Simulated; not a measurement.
## Single-point calculation, with input and output: LiZn₆In₆Ga₆O₂₄ (part 1 of 2)

The run: single-point calculation of LiZn₆In₆Ga₆O₂₄ (defect cell, 43 atoms in the cell). Method and program: DFT PBE, scalar-relativistic, plane waves, PAW, spin-polarised.

The structure derives from a Materials Project entry.

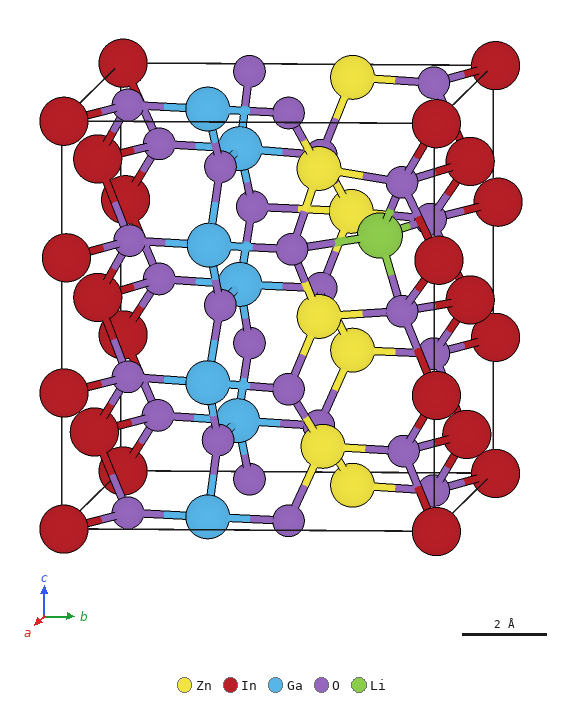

*The input geometry (ball-and-stick view of the cell of the calculation, seen slightly off an axis).*

### The input
```yaml
crystal:
  lattice:
    - [0.0, 5.820822, 1.0e-06]
    - [0.0, -1.940274, 8.713405]
    - [10.081961, 0.0, 0.0]
  atoms:
    - { symbol: Zn, position: [0.2293075434, 0.6589126585, 0.3322642409] }
    - { symbol: Zn, position: [0.7227504072, 0.6577063954, 0.1666788845] }
    - { symbol: Zn, position: [0.187677385, 0.6485622843, 0.6665821028] }
    - { symbol: Zn, position: [0.7237381257, 0.6473803954, 0.4852436728] }
    - { symbol: Zn, position: [0.2292658598, 0.6587413912, 0.0011349401] }
    - { symbol: Zn, position: [0.7235614079, 0.6470998786, 0.8480758627] }
    - { symbol: In, position: [0.0035095165, 0.0068994213, 0.3335156515] }
    - { symbol: In, position: [0.5031859104, 0.0089107952, 0.1666988794] }
    - { symbol: In, position: [0.0147700698, 0.0153252345, 0.6666721799], spin: 0.2 }
    - { symbol: In, position: [0.5054132956, 0.0184906752, 0.4968695959] }
    - { symbol: In, position: [0.0035396017, 0.0067808918, -0.0001472504] }
    - { symbol: In, position: [0.5053413607, 0.0183702973, 0.8365238924] }
    - { symbol: Ga, position: [0.2928928646, 0.3603417607, 0.1667232325] }
    - { symbol: Ga, position: [0.2887152591, 0.3657471833, 0.5001371621] }
    - { symbol: Ga, position: [0.7941782169, 0.3597063581, 0.331187992] }
    - { symbol: Ga, position: [0.2885956441, 0.3656947689, 0.8332067868] }
    - { symbol: Ga, position: [0.7817565189, 0.3613829852, 0.6666850904] }
    - { symbol: Ga, position: [0.7942121221, 0.3596406974, 0.0021297486] }
    - { symbol: O, position: [0.2961814144, 0.887410233, 0.3346428338] }
    - { symbol: O, position: [0.795208133, 0.8853687326, 0.1666587916] }
    - { symbol: O, position: [0.3123035942, 0.8813945174, 0.6667692659], spin: 0.2 }
    - { symbol: O, position: [0.7879109477, 0.8802799875, 0.5087666624], spin: 0.2 }
    - { symbol: O, position: [0.2961193386, 0.8872389561, -0.0012115751] }
    - { symbol: O, position: [0.7879658723, 0.8801732938, 0.8245893989], spin: 0.2 }
    - { symbol: O, position: [0.212461902, 0.1336530264, 0.1666689377] }
    - { symbol: O, position: [0.2110870565, 0.136771574, 0.5011203663] }
    - { symbol: O, position: [0.7181097381, 0.1334799303, 0.3332370396] }
    - { symbol: O, position: [0.2110292539, 0.1368274866, 0.8322644107] }
    - { symbol: O, position: [0.7131494077, 0.1371662529, 0.6666962337] }
    - { symbol: O, position: [0.7181162416, 0.1333934552, 6.64183e-05] }
    - { symbol: O, position: [0.1283311731, 0.3658924792, 0.3335966936] }
    - { symbol: O, position: [0.6257686924, 0.3606671913, 0.1665905324] }
    - { symbol: O, position: [0.119649186, 0.3721796296, 0.6666376956] }
    - { symbol: O, position: [0.6233933098, 0.3664815989, 0.496930671] }
    - { symbol: O, position: [0.1286132327, 0.3659760445, -0.0002075075] }
    - { symbol: O, position: [0.6230837235, 0.3666121777, 0.8365096849] }
    - { symbol: O, position: [0.3714076643, 0.5906878876, 0.1667259128] }
    - { symbol: O, position: [0.3675692127, 0.5964904988, 0.5035073185] }
    - { symbol: O, position: [0.8748756873, 0.5893262478, 0.3280441617] }
    - { symbol: O, position: [0.3672742189, 0.5963416286, 0.8297821413] }
    - { symbol: O, position: [0.8425130862, 0.5935011711, 0.6666478881] }
    - { symbol: O, position: [0.8750388596, 0.5892647155, 0.0053247492] }
    - { symbol: Li, position: [0.5980063187, 0.7905215091, 0.6666902227], spin: 0.2 }
magnetization:
  spin_polarized: true
basis:
  ecutwfc: 420
  fft_grid_basis: typed
kpoints:
  mp_grid: { grid: [2, 2, 1] }
hamiltonian:
  xc: pbe
  pseudopotentials: { kind: paw }
scf:
  occupations: { method: gaussian, width: 0.05 }
output:
  forces: true
  stress: false
  eigenvalues: true
  bader: true
  write_density: true
  volumetric_format: npy
  populations: true
```

Run on 4 threads of Arm Neoverse N1, 98 GiB of memory available, shared host.

Command:
```bash
dft run input.yaml --threads 4 --pin off --max-ram 10240MiB --backend cpu --events-out ev --progress --plain --runs-dir out
```

### What the program printed
```
Engine: dft, aarch64-unknown-linux-gnu
Pseudopotentials: kind: paw
Pseudopotential: Zn, paw, valence charge 12, recommended cutoff 420 eV (normal), Zn.paw
Pseudopotential: In, paw, valence charge 13, recommended cutoff 420 eV (normal), In.paw
Pseudopotential: Ga, paw, valence charge 13, recommended cutoff 420 eV (normal), Ga.paw
Pseudopotential: O, paw, valence charge 6, recommended cutoff 420 eV (normal), O.paw
Pseudopotential: Li, paw, valence charge 3, recommended cutoff 420 eV (normal), Li.paw
Functional definition: PBE
  parameter kappa = 0.804
  parameter beta = 0.06672455060314922
  exchange = pbe_x(kappa = kappa, mu = beta*pi^2/3)
  correlation = pbe_c(beta = beta)
Crystal: 43 atoms, lattice volume = 511.349 Å³
Basis set: ecut = 420 eV, 9999 PW (Γ), exchange–correlation on 80×120×144 points (8 copies of the dense FFT grid, shifted against one another)
Bands: 231, of which v1, the nominal top of the filled ones, is band 188 counted from 1 (187 counted from 0)
Symmetry: 1 space group operations
Space group: P1 (ITA 1), of the structure as read, at distance tolerance 8.0e-5 Å
Magnetic group: BNS 1.1 (UNI 1), of the structure as read, at distance tolerance 8.0e-5 Å
k-points: 4
Non-local potential: Zn, projectors of the file, l = 0: 2, l = 1: 2, l = 2: 3, l = 3: 1
Non-local potential: In, projectors of the file, l = 0: 2, l = 1: 2, l = 2: 2, l = 3: 2
Non-local potential: Ga, projectors of the file, l = 0: 2, l = 1: 2, l = 2: 3, l = 3: 1
Non-local potential: O, projectors of the file, l = 0: 2, l = 1: 2, l = 2: 1
Non-local potential: Li, projectors of the file, l = 0: 3, l = 1: 2, l = 2: 1
PAW form: soft (Blöchl's): semilocal exchange-correlation on the pseudo side does not see the compensation charge
PAW one-centre angular grid: Zn, 590 points (default); XC on 64 Gauss nodes
PAW one-centre angular grid: In, 590 points (default); XC on 64 Gauss nodes
PAW one-centre angular grid: Ga, 590 points (default); XC on 64 Gauss nodes
PAW one-centre angular grid: O, 110 points (default); XC on 64 Gauss nodes
PAW one-centre angular grid: Li, 110 points (default); XC on 64 Gauss nodes
Initial density: superposition of atomic densities (chi_scale 0.1, normalization cell, long waves kept (reshape's long-wave potential 0.59 eV rms))
Starting moments: Σ|m| = 1 μB on 5 of 43 sites
Initial wavefunctions: pseudopotential atomic-orbital guess
Functional: x = pbe(κ = 0.804, μ = 0.2195149727645171), c = pbe(β = 0.06672455060314922)
SCF iter   1: F=—  HF=-90041.673472 eV  |F-HF|=—  |Δ(HF+E_count)|=         —  Δρ=4.73e-2 (↑4.57e-2 ↓4.73e-2)  dr2=3.02e1  dr2_m=1.79e-1  M=0.000 μB ∫|m|=0.172 μB  β_m=0.30  ethr=3.10e-3  ⟨swp⟩=6.0  Hψ=7804  notcnv=0  defer=12
preconditioner: auto → Resta (q_TF=auto, 2.591 Å⁻¹)  ε∞=4.8  [insulator: Δε(μ)=0.460 eV  Ē_g=16.363 eV  σ=0.050 eV  W_gap=1.00  n_scr=154 (ndim 8)  ℏωp=31.7 eV  f_vac=0.002  D(μ)=0.00/eV (n_scr^D=0)  ε∞_Penn≈4.8]
spin=Collinear: Resta preconditioning applied to the charge; magnetization (m = ρ↑ − ρ↓) channel mixes plain (no charge-response kernel on spin).
SCF iter   2: F=—  HF=-90035.758116 eV  |F-HF|=—  |Δ(HF+E_count)|=    5.92e0  Δρ=2.96e-2 (↑2.87e-2 ↓2.96e-2)  dr2=1.28e1  dr2_m=9.29e-2  M=0.000 μB ∫|m|=0.136 μB  β_m=0.30  ethr=3.10e-3  ⟨swp⟩=2.0  Hψ=3002  notcnv=0  defer=294
SCF iter   3: F=—  HF=-90031.965101 eV  |F-HF|=—  |Δ(HF+E_count)|=    3.79e0  Δρ=8.58e-3 (↑8.58e-3 ↓8.19e-3)  dr2=9.54e-1  dr2_m=4.86e-2  M=0.000 μB ∫|m|=0.111 μB  β_m=0.30  ethr=3.10e-3  ⟨swp⟩=2.4  Hψ=3038  notcnv=0  defer=302
SCF iter   4: F=—  HF=-90031.657378 eV  |F-HF|=—  |Δ(HF+E_count)|=   3.08e-1  Δρ=3.94e-3 (↑3.94e-3 ↓3.89e-3)  dr2=1.73e-1  dr2_m=2.57e-2  M=0.000 μB ∫|m|=0.087 μB  β_m=0.30  ethr=2.54e-4  ⟨swp⟩=2.0  Hψ=3461  notcnv=0  defer=302
SCF iter   5: F=—  HF=-90031.712742 eV  |F-HF|=—  |Δ(HF+E_count)|=   5.54e-2  Δρ=3.09e-3 (↑3.09e-3 ↓3.07e-3)  dr2=7.95e-2  dr2_m=1.38e-2  M=0.000 μB ∫|m|=0.069 μB  β_m=0.30  ethr=4.62e-5  ⟨swp⟩=2.0  Hψ=2368  notcnv=0  defer=302
SCF iter   6: F=—  HF=-90031.744454 eV  |F-HF|=—  |Δ(HF+E_count)|=   3.17e-2  Δρ=1.83e-3 (↑1.58e-3 ↓1.83e-3)  dr2=1.98e-2  dr2_m=7.48e-3  M=0.000 μB ∫|m|=0.055 μB  β_m=0.30  ethr=2.12e-5  ⟨swp⟩=2.2  Hψ=3300  notcnv=0  defer=302
SCF iter   7: F=—  HF=-90031.747075 eV  |F-HF|=—  |Δ(HF+E_count)|=   2.62e-3  Δρ=1.07e-3 (↑1.02e-3 ↓1.07e-3)  dr2=3.00e-3  dr2_m=4.11e-3  M=0.000 μB ∫|m|=0.044 μB  β_m=0.30  ethr=5.27e-6  ⟨swp⟩=2.0  Hψ=2861  notcnv=0  defer=302
Mixer restart at iter 7: flushing history
spin-set hold released at iteration 7 (site moments contracting): the magnetisation degrees of freedom join the quasi-Newton model from the next iteration; the mixer history was flushed
SCF iter   8: F=—  HF=-90031.748686 eV  |F-HF|=—  |Δ(HF+E_count)|=   1.61e-3  Δρ=7.90e-4 (↑7.59e-4 ↓7.90e-4)  dr2=1.57e-3  dr2_m=2.28e-3  M=0.000 μB ∫|m|=0.035 μB  β_m=0.65  ethr=8.00e-7  ⟨swp⟩=2.5  Hψ=2940  notcnv=0  defer=302
SCF iter   9: F=—  HF=-90031.752052 eV  |F-HF|=—  |Δ(HF+E_count)|=   3.37e-3  Δρ=1.41e-4 (↑1.41e-4 ↓1.36e-4)  dr2=2.10e-4  dr2_m=3.58e-5  M=0.000 μB ∫|m|=0.008 μB  β_m=0.76  ethr=4.18e-7  ⟨swp⟩=2.0  Hψ=3046  notcnv=0  defer=302
SCF iter  10: F=—  HF=-90031.752235 eV  |F-HF|=—  |Δ(HF+E_count)|=   1.83e-4  Δρ=7.72e-5 (↑7.45e-5 ↓7.72e-5)  dr2=9.26e-5  dr2_m=4.72e-6  M=-0.000 μB ∫|m|=0.003 μB  β_m=0.73  ethr=5.60e-8  ⟨swp⟩=2.0  Hψ=3038  notcnv=0  defer=302
SCF iter  11: F=—  HF=-90031.752369 eV  |F-HF|=—  |Δ(HF+E_count)|=   1.34e-4  Δρ=1.89e-5 (↑1.88e-5 ↓1.89e-5)  dr2=8.52e-6  dr2_m=2.05e-7  M=-0.000 μB ∫|m|=0.001 μB  β_m=0.82  ethr=2.47e-8  ⟨swp⟩=2.0  Hψ=3038  notcnv=0  defer=302
SCF iter  12: F=—  HF=-90031.752379 eV  |F-HF|=—  |Δ(HF+E_count)|=   9.55e-6  Δρ=1.63e-5 (↑1.63e-5 ↓1.58e-5)  dr2=3.64e-6  dr2_m=5.03e-9  M=-0.000 μB ∫|m|=0.000 μB  β_m=0.82  ethr=2.27e-9  ⟨swp⟩=2.0  Hψ=2942  notcnv=0  defer=302
SCF iter  13: F=—  HF=-90031.752380 eV  |F-HF|=—  |Δ(HF+E_count)|=   1.05e-6  Δρ=6.41e-6 (↑6.41e-6 ↓6.31e-6)  dr2=7.64e-7  dr2_m=1.06e-9  M=-0.000 μB ∫|m|=0.000 μB  β_m=0.74  ethr=9.70e-10  ⟨swp⟩=2.0  Hψ=3022  notcnv=0  defer=302
SCF iter  14: F=—  HF=-90031.752380 eV  |F-HF|=—  |Δ(HF+E_count)|=   8.28e-9  Δρ=1.79e-6 (↑1.74e-6 ↓1.79e-6)  dr2=5.04e-8  dr2_m=2.44e-9  M=-0.000 μB ∫|m|=0.000 μB  β_m=0.85  ethr=2.67e-11  ⟨swp⟩=11.4  Hψ=10977  notcnv=0
SCF iter  15: F=—  HF=-90031.752380 eV  |F-HF|=—  |Δ(HF+E_count)|=   4.30e-8  Δρ=1.42e-6 (↑1.42e-6 ↓1.26e-6)  dr2=2.45e-8  dr2_m=9.24e-10  M=-0.000 μB ∫|m|=0.000 μB  β_m=0.74  ethr=1.34e-11  ⟨swp⟩=3.2  Hψ=4910  notcnv=0
SCF iter  16: F=-90031.752380 eV  HF=-90031.752380 eV  |F-HF|=1.31e-10  |Δ(HF+E_count)|=   3.32e-9  Δρ=3.22e-7 (↑3.22e-7 ↓2.61e-7)  dr2=5.00e-10  dr2_m=2.98e-10  M=0.000 μB ∫|m|=0.000 μB  ethr=6.52e-12  ⟨swp⟩=3.0  Hψ=4702  notcnv=0
SCF 1 converged in 16 iterations: F = -90031.752380 eV  dr2 = 5.00e-10
  greatest PAW one-centre occupation: 1.000 electrons in one spin orbital (limit 2), on the Li atom at site 42 (counted from 0), in its partial waves of l = 0
```

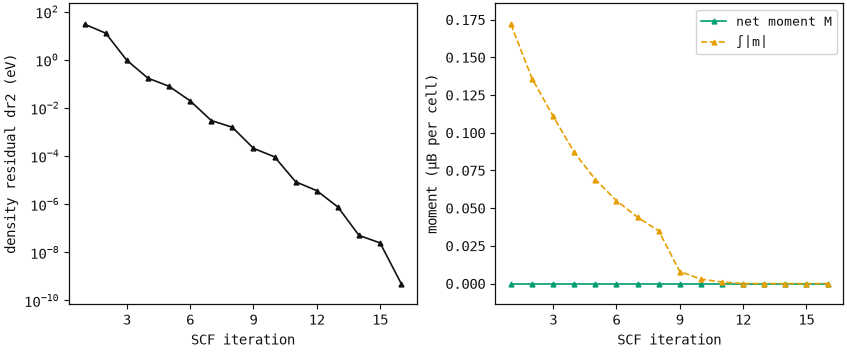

*Convergence of the self-consistent field: density residual dr2 and magnetic moment against the SCF iteration.*

The residual falls at every step. The net moment stays at 0.0 μB per cell, and ∫|m| falls to zero.

```
WARN: the starting moments were not kept: the SCF closed with an absolute magnetisation of 2.6e-5 μB, where they sum to 1 μB in size (5 sites). That is at most 0.1 of that sum. Measured as dr2_m measures the in/out step, that magnetisation stands 7.6e-11 eV from none, at or under the dr2_threshold of 1.0e-7 eV: it is no larger than a step whose dr2_m would equal this threshold. The system may hold no moment; this SCF shows only that its start led to no more than that. To try another start: raise the starting moments (crystal.atoms[].spin, magnetization.per_species, magnetization.initial_magnetization, or on a non-collinear deck that types none of these the spinor_matrix: blocks that start its atoms; where the total moment is fixed, keep their sum and leave initial_magnetization as it is; typed ones take the place of any that the run laid by itself, positive ones on a crystal's lanthanoids without a Hubbard term where scf.initial_density.shell_occupations: [] is typed) or, if the notice of its spin-set hold's release reads "site moments contracting" or "site moments show no strong build", lengthen the hold (scf.mixing.spin_hold: { on: { confirm: 4 } }). Each may lead to a state that holds a moment. A second SCF, from the converged charge density, with the starting moments and any scf.initial_density.shell_occupations laid on it anew, would have followed, and was not run: the deck does not ask for one (magnetization.retry_lost_moments is false, the default). To let it run, set magnetization.retry_lost_moments: true and run the deck again, where that key's refused combinations let it; where memory then withholds it, that run's warning says so.
SCF converged after 16 iterations
Magnetization: 0.0000 μB (187.5000 up, 187.5000 down)
Absolute magnetization: 0.0000 μB (∫|ρ↑−ρ↓|, with the PAW one-centre terms)
Spin contamination: 0.0000 ħ² per cell (⟨S²⟩ above its minimum at these occupations)
Per-site moments (μB) at R_I (Å): [(-9.5568475822925e-9, 0.8216467306003428), (-7.077996040659872e-9, 0.8183235570475392), (-2.6505721541817638e-8, 0.8092729693289462), (-2.9078241162719262e-8, 0.7990749426244843), (-9.556025512702046e-9, 0.8216464316169306), (-2.8907428878306045e-8, 0.799366324469261), (2.5620518810436608e-8, 0.9065655765022489), (-8.506203775394641e-9, 0.9150166206476723), (1.588663993124687e-7, 0.8969830611369841), (6.919914889642863e-8, 0.8995594281360381), (2.5600984986611953e-8, 0.9064964158704335), (6.921729241920242e-8, 0.8994072813541265), (-1.949624357864226e-8, 0.7990050978066013), (-3.087854566583647e-8, 0.7925261754461826), (-2.277424076922184e-8, 0.7954413868632105), (-3.0739684532431644e-8, 0.7922756255659273), (-3.475908033964362e-8, 0.8036067087992339), (-2.267664642173294e-8, 0.7950216269547915), (2.3933960676455086e-7, 0.8216467306003428), (1.7300049028968792e-7, 0.8183235570475392), (-3.022207790399959e-6, 0.8260462694893694), (-3.03648925950106e-6, 0.8264358566336858), (2.3994232274627e-7, 0.8216464316169306), (-3.04100018701413e-6, 0.826306668829473), (-2.4551047502221876e-8, 0.8148665856148604), (4.7682204686787924e-7, 0.823018489028124), (1.7950853650786373e-7, 0.8131672523500831), (4.771322102677614e-7, 0.8226280802332696), (6.831638510634322e-7, 0.8060321245876709), (1.7989303490048292e-7, 0.8132427826514751), (6.155399394159786e-8, 0.7925261754461826), (5.8336078738970964e-8, 0.7950216269547915), (5.3123320071499885e-8, 0.8036067087992339), (5.2945711133604486e-8, 0.803119069174714), (6.128158452024951e-8, 0.7922756255659273), (5.2487853382346334e-8, 0.8025257520349822), (-2.0931918731251096e-8, 0.8258760600170315), (2.098532121836449e-7, 0.8294875113429946), (5.082781935882585e-8, 0.7990749426244843), (2.1037379934562628e-7, 0.8291428784986463), (2.716060259856982e-7, 0.8092729693289462), (5.100070538024632e-8, 0.799366324469261), (2.2120544438279076e-7, 0.8260462694893694)]
Free energy (F): -90031.752380 eV
Harris-Foulkes:  -90031.752380 eV  (|F-HF|=1.31e-10)
Internal energy: -90031.752379 eV  (E = F + TS)
E sigma→0 (E₀):  -90031.752379 eV
Entropy (-TS):   -0.000000 eV (-0.000 meV/atom)
Fermi energy:    10.560652 eV
--- Per-component energies (eV) ---
  E_band       = -75.757886
  E_kinetic    = 7174.050954
  E_local      = -35469.714372  (includes V_loc(G=0)·N_el)
  E_nonlocal   = 9660.408884
  E_hartree    = 14893.741753
  E_xc         = -4285.736321
  E_vxc        = -3501.819137  (∫ρ·V_xc dr)
  E_paw        = -51759.132670  (= ΣΔE_a)
  E_vpaw       = -7726.221351  (= ΣTr[D̂ρ^β])
  E_aug_tail   = 0.055198  (compensation charges beyond the density's cutoff)
  E_ewald      = -30245.425806
  E_smearing   = -0.000000  (= −TS)
  E_closure    = 0.000000  (closes the sum)
  Σ components = -90031.752380   (vs F -90031.752380, Δ=0.00e0)
--- Forces (eV/Å), atoms counted from 1 ---
  atom   1  Zn     0.00238848    -0.00358188    -0.00329927
  atom   2  Zn    -0.00400031     0.00600872     0.00316768
  atom   3  Zn     0.00616191     0.00319700    -0.00734615
  atom   4  Zn    -0.00931336    -0.00309819    -0.02183089
  atom   5  Zn    -0.00741695    -0.00034644    -0.00115431
  atom   6  Zn     0.01273080    -0.00448705    -0.01472365
  atom   7  In    -0.00984570     0.00092586     0.00073612
  atom   8  In    -0.00431130     0.00118711     0.00703928
  atom   9  In     0.00622227     0.02015562    -0.00118728
  atom  10  In    -0.01004006    -0.01210006     0.00027323
  atom  11  In     0.00396359    -0.00159777     0.00117376
  atom  12  In     0.01338867    -0.01131981     0.00040155
  atom  13  Ga    -0.00494295     0.01121922     0.00211652
  atom  14  Ga    -0.00898765     0.00115415     0.00415040
  atom  15  Ga    -0.01719395    -0.00479349     0.00503033
  atom  16  Ga     0.00825908    -0.00341176     0.00640342
  atom  17  Ga     0.00463715    -0.01181678     0.02638921
  atom  18  Ga     0.01430093     0.00255623     0.00493144
  atom  19  O     -0.00070983    -0.00569062     0.00471964
  atom  20  O      0.00362653     0.00643003     0.00647623
  atom  21  O     -0.00696906     0.01632266     0.01991519
  atom  22  O      0.02631922     0.00179088     0.00817983
  atom  23  O      0.00060601    -0.00316119     0.01475574
  atom  24  O     -0.02707599    -0.00061125     0.00695734
  atom  25  O      0.00187136    -0.00409585     0.00774593
  atom  26  O     -0.00060278    -0.00440876    -0.01497230
  atom  27  O      0.00679964     0.00050544    -0.00686238
  atom  28  O     -0.00158857    -0.00234074    -0.02720242
  atom  29  O      0.00335320     0.00620561    -0.03129443
  atom  30  O     -0.00614733     0.00234391    -0.00100605
  atom  31  O     -0.00709995     0.01198066     0.00101359
  atom  32  O      0.01246753    -0.00825933    -0.00635097
  atom  33  O     -0.00088665    -0.01687665     0.00402927
  atom  34  O      0.00430700    -0.00120525    -0.00010251
  atom  35  O      0.01216484    -0.00958820    -0.00325509
  atom  36  O     -0.01815376     0.02910254    -0.00267856
  atom  37  O      0.00273718    -0.00900607    -0.00938432
  atom  38  O      0.00031285    -0.00046789    -0.00832025
  atom  39  O      0.00606534     0.00566638     0.00560248
  atom  40  O     -0.00112498     0.00560186     0.00371704
  atom  41  O      0.00012533    -0.00057156     0.00530343
  atom  42  O     -0.00815261    -0.00731950     0.00734651
  atom  43  Li     0.00175477    -0.00219778     0.00339216
  max |Σ_I F_I| component: 3.50e-6 eV/Å
--- Band table (eV; the first three rows and the last of 8) ---
```

Timing: the run behind this (43 atoms in its input) took 4 min of wall time on 4 threads of Arm Neoverse N1. The machine was shared with other jobs. The program was a development build.
